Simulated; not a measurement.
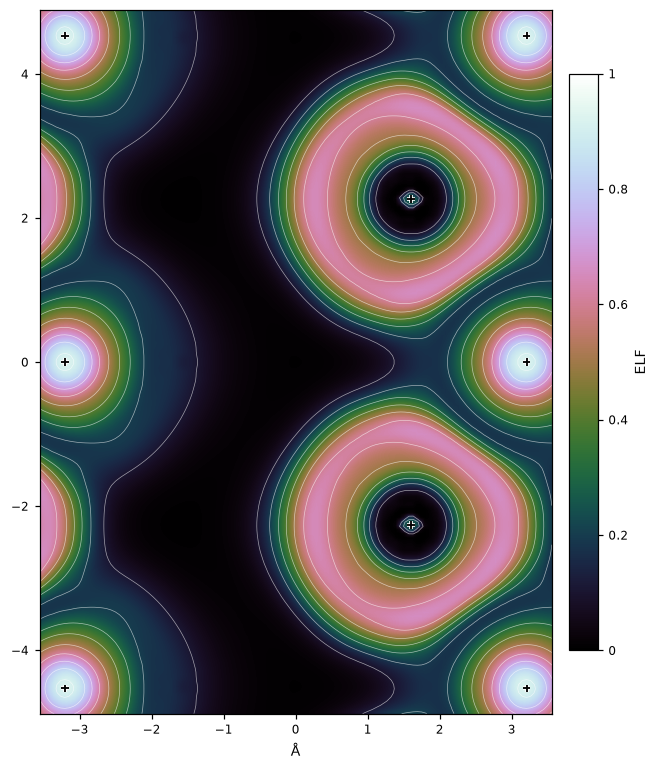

The ELF on a plane through atoms (crosses mark nuclei in the plane).

Method: DFT LDA, scalar-relativistic, plane waves, PAW.

Candidates:
A. Bi2Te2Se, a = 4.26 Å, b = 4.26 Å, c = 29.38 Å, α = 90.00°, β = 90.00°, γ = 120.00°. Space group R-3m; a cell that goes back to a database of computed crystals (as listed there, or changed since), not necessarily the ambient phase.
B. CdTe, a = 6.41 Å, b = 6.41 Å, c = 6.41 Å, α = 90.00°, β = 90.00°, γ = 90.00°. Space group F-43m.

Which candidate gave the map?

Answer. Candidate B: CdTe on the (101) plane of the conventional cell, which holds Cd and Te. Cd–Te (2.78 Å): the ELF is about 0.50 at the midpoint and 0.20 at its lowest between the atoms.

Of two timed runs behind this (LDA cell relaxation; inputs of 2 to 5 atoms), the shorter needed 19 s of wall time and the longer 55 s, on 1 to 4 threads of AMD EPYC 7571 or Arm Neoverse V1. The hosts were shared with other jobs. The program was a development build.
